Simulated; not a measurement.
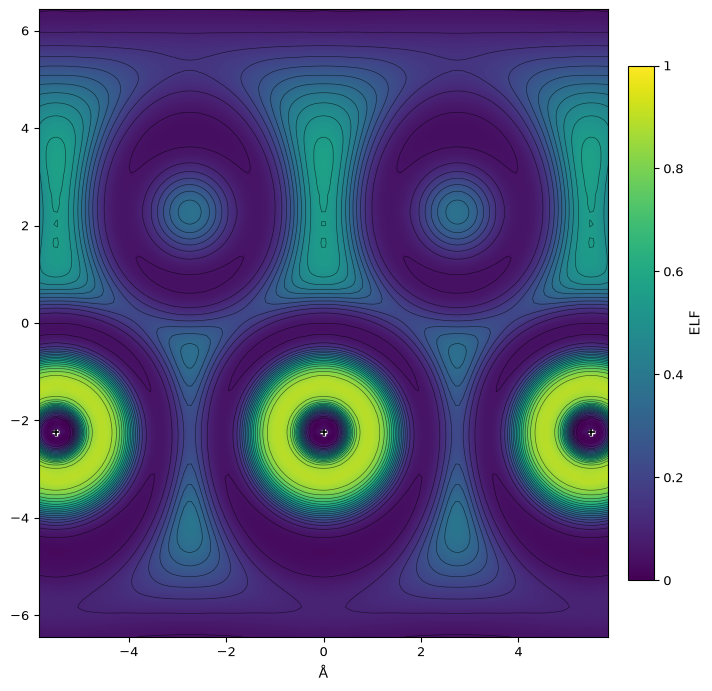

The ELF on a plane through atoms (crosses mark nuclei in the plane).

Computed with DFT PBE, scalar-relativistic, plane waves, PAW.

Candidates:
A. LiMgBN₂, a = 3.90 Å, b = 3.90 Å, c = 8.89 Å, α = 90.00°, β = 90.00°, γ = 90.00°. Space group I-4m2; a cell that goes back to a database of computed crystals (as listed there, or changed since), not necessarily the ambient phase; not relaxed (largest force 0.3 eV/Å); computed pressure about −3 GPa in this cell.
B. Cs (slab), a = 5.50 Å, b = 5.50 Å, c = 18.49 Å, α = 90.00°, β = 90.00°, γ = 120.00°. 
C. Ag₃SI, a = 6.97 Å, b = 6.97 Å, c = 8.59 Å, α = 90.00°, β = 90.00°, γ = 120.00°. Space group R3.

### Which candidate gave the map?

Candidate B: Cs on the (11̄0) plane of the calculation cell, a cut from vacuum to vacuum, which holds Cs. Cs–Cs (5.50 Å): the ELF is about 0.20 at the midpoint: no localised pair shows between them.

Time and hardware: 3 timed runs behind this (inputs of 2 to 5 atoms) needed 24 s to 4.1 min of wall time each, on one thread of AMD EPYC (Zen 3) or Intel Xeon at 2.5 GHz (Skylake/Cascade Lake). The hosts were shared with other jobs. The program was a development build.
